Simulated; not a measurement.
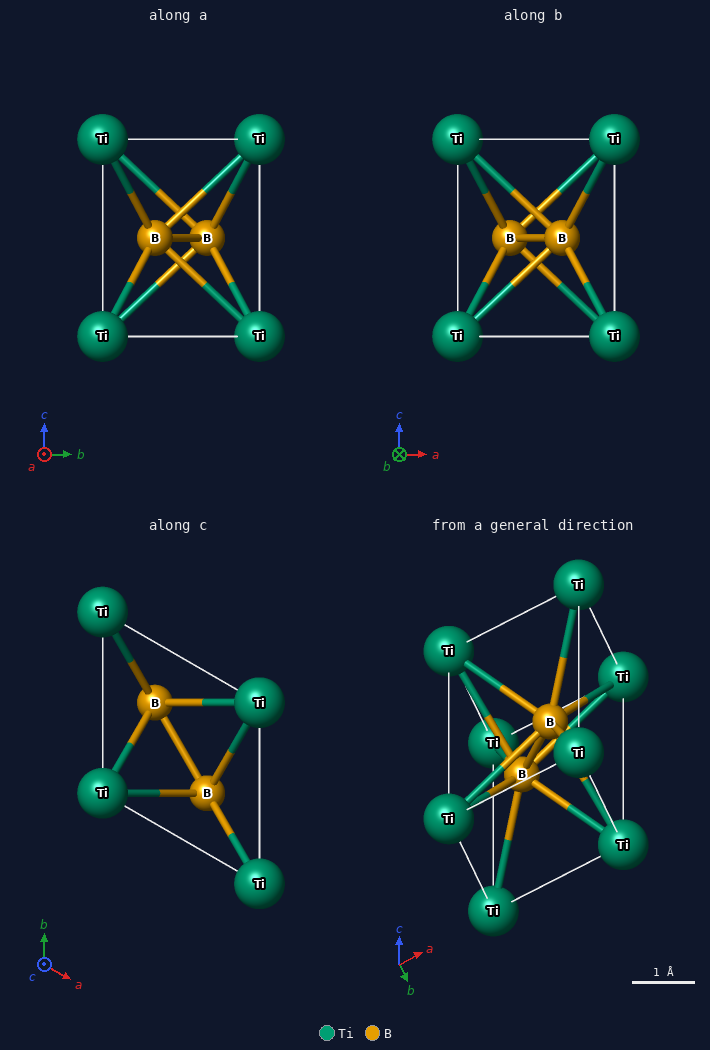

Drawn in the ball-and-stick manner and seen along the a axis, along the b axis, along the c axis and from a general direction. Atoms at the boundary of the conventional unit cell (the box) are drawn once for each face, edge or corner they touch.

Edges and angles: a = 2.97 Å, b = 2.97 Å, c = 3.23 Å, α = 90.00°, β = 90.00°, γ = 120.00°.

### What ratio of elements does the structure have?

TiB2. The cell holds 1 Ti, 2 B, counting shared atoms by their share.

### Determine the space group.

P6/mmm (No. 191), with Ti on 1a and B on 2d.

### To which structure type does it belong?

AlB₂ type.

### What kind of network do the bonds form?

The bonds build a three-dimensional framework.

Source of the structure: a structure as deposited in the Crystallography Open Database. The cell was then strained or its atoms displaced on purpose. The program was used for an electronic-structure calculation on it.

At this level of theory the cell isn't at rest (compressed, at 6 GPa), so its distances can differ from those at equilibrium, the more so the softer the solid.

Time and hardware: the run behind this (3 atoms in its input) needed 20 s of wall time on one thread of Intel Xeon Platinum 8488C (Sapphire Rapids), with a peak memory of 0.54 GiB. The host was shared, and the program was a development build.
